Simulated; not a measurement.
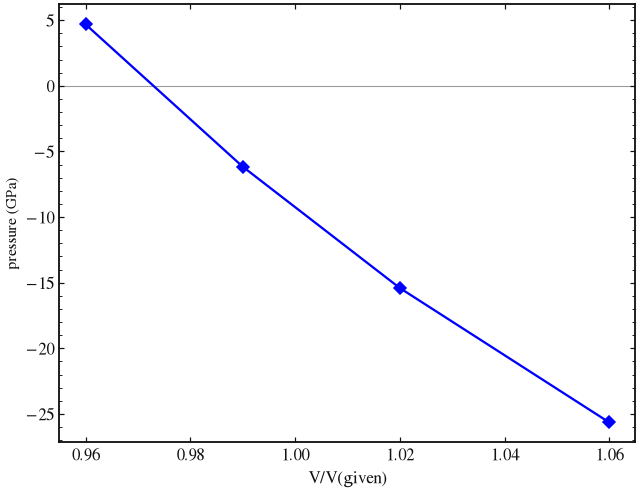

Plotted: pressure against V/V(given).

Computed with an electronic-structure code: periodic Kohn-Sham DFT of a crystal at fixed atoms, scaled to the stated factor times the given cell; pressure positive in compression, energy less spherical unpolarised free atoms. Level: LDA.

Q: For which of these solids was it computed?
A. TaC, Fm-3m (No. 225), 11.0 Å³/atom
B. MgRh, Pm-3m (No. 221), 14.9 Å³/atom
C. BP, F-43m (No. 216), 11.7 Å³/atom

A: A, TaC: pressure from −25.6 GPa to 4.7 GPa. The others give: MgRh, pressure from −11.9 GPa to −1.2 GPa; BP, pressure from −13.3 GPa to 1.6 GPa.

For MgRh, limits of the calculation: the volumes run don't bracket the minimum of the energy, so any equilibrium value is extrapolated.

For TaC, limits of the calculation: no spin-orbit coupling on heavy atoms.

Cost: 12 timed runs behind this (inputs of 2 atoms) needed 2.6 to 30 s of wall time each (median 6.9 s), on one thread of Arm Neoverse V2 or Intel Xeon 6975P-C (Granite Rapids). The hosts were shared, so the times are rough. The program was a development build.
